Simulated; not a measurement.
Take the following structure.

```
CELL_PARAMETERS angstrom
4.99618 0.00000 0.00000
0.00000 4.99618 0.00000
0.00000 0.00000 4.99618
ATOMIC_POSITIONS crystal
Hf 0.00000 0.00000 0.00000
O 0.25000 0.75000 0.75000
O 0.25000 0.25000 0.75000
Hf 0.00000 0.50000 0.50000
O 0.25000 0.25000 0.25000
O 0.25000 0.75000 0.25000
Hf 0.50000 0.00000 0.50000
O 0.75000 0.75000 0.25000
O 0.75000 0.25000 0.25000
Hf 0.50000 0.50000 0.00000
O 0.75000 0.25000 0.75000
O 0.75000 0.75000 0.75000
```

> Interpret the file: composition, symmetry and coordination.

It has the composition HfO2. The lattice is face-centred cubic and the space group Fm-3m (No. 225). The structure is of the kind named fluorite (CaF₂ type). It has 12 atoms to the cell (4 Hf, 8 O). Each Hf has eight O in a cubic arrangement at 2.16 Å. O is linked to four Hf in a tetrahedral arrangement at 2.16 Å. Some metal-metal contacts may not be counted. The bonds build a three-dimensional framework.

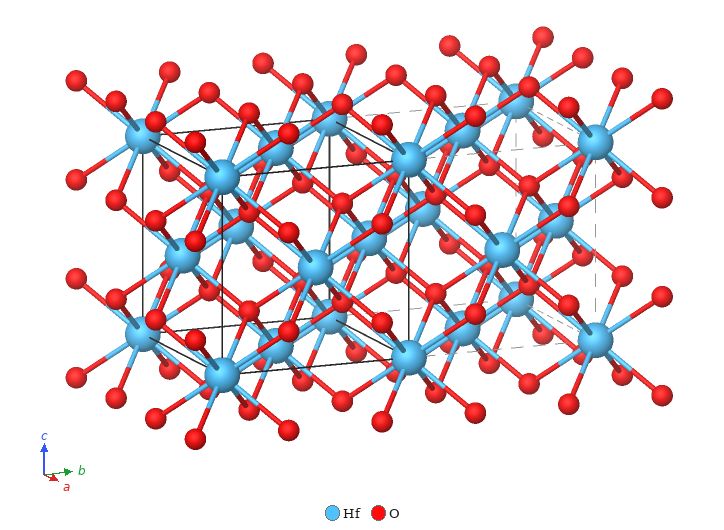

Structure drawing (ball-and-stick), viewed slightly off an axis. Shown are 1×2×1 repeats of the conventional unit cell, one of them outlined in solid lines. Some atoms of the next cells are drawn as well.

Its origin is a structure as deposited in the Crystallography Open Database. The cell was then strained or its atoms displaced on purpose. A calculation with the program used it as input.

Timing: a run of the PBEsol phonon calculation behind this took 41 s of wall time on one thread of Arm Neoverse V1, with a peak memory of 0.56 GiB. The command was `dft run input.yaml --threads 1 --pin off --max-ram 3072MiB --backend cpu --events-out ev --progress --plain --runs-dir out`. The host was shared, so the time is rough. The program was a development build.
